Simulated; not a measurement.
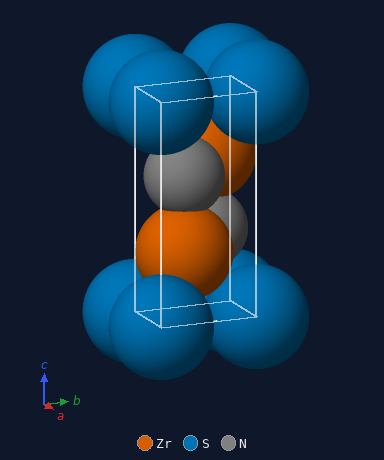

The figure gives a space-filling picture of the atoms, viewed slightly off an axis. Atoms at the boundary of the conventional unit cell (the box) are drawn once for each face, edge or corner they touch. Cell: a = 3.63 Å, b = 3.63 Å, c = 6.45 Å, α = 90.00°, β = 90.00°, γ = 120.00°.

The structure comes from a structure as deposited in the Crystallography Open Database. Earlier steps of the study may have refined or changed the cell and positions. A calculation with the program used it as input.

Summary of the structure:

Answer. The solid is Zr$_{2}$SN$_{2}$. Space group: P-3m1 (No. 164). Lattice: primitive hexagonal. The cell comprises 1 formula unit: 2 Zr, 1 S, 2 N. Each Zr has four N and three S (about 2.2 Å to N, 2.8 Å to S). S bonds to six Zr in a distorted octahedral arrangement at about 2.8 Å. N bonds to four Zr in a distorted tetrahedral arrangement at about 2.1 Å. Some metal-metal contacts may not be counted.

The numbers come from DFT LDA, scalar-relativistic, plane waves, PAW, using an energy cutoff of 420 eV, Brillouin-zone sampling on a 12×12×6 mesh, Gaussian smearing of 0.02 eV, no spin polarisation.

Does it come out as a metal, or with a gap?

Answer. A semiconductor at this level, with a gap of 0.52 eV, indirect.

How are the electrons shared out in a Bader analysis?

Answer. Zr +2.19 e; S -1.20 e; N -1.59 e.

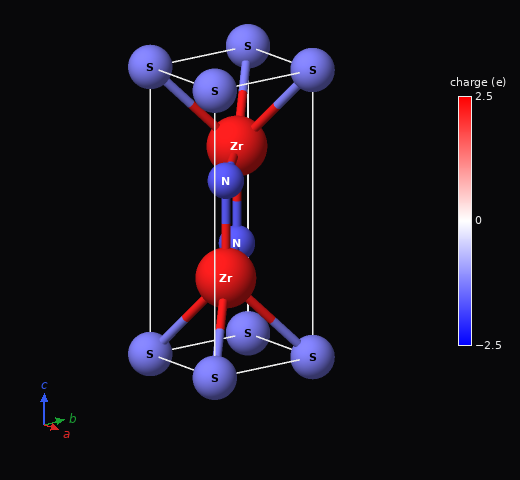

The atoms coloured by those charges. The run's cell of 5 atoms is drawn.

Is the structure in equilibrium?

Answer. No. The largest force is 0.28 eV/Å, on Zr. The pressure is -8.9 GPa, so the cell would contract.

The LDA single point behind this (5 atoms in its input) took 69 s (wall time) on one thread (processor not recorded). The program was a development build.
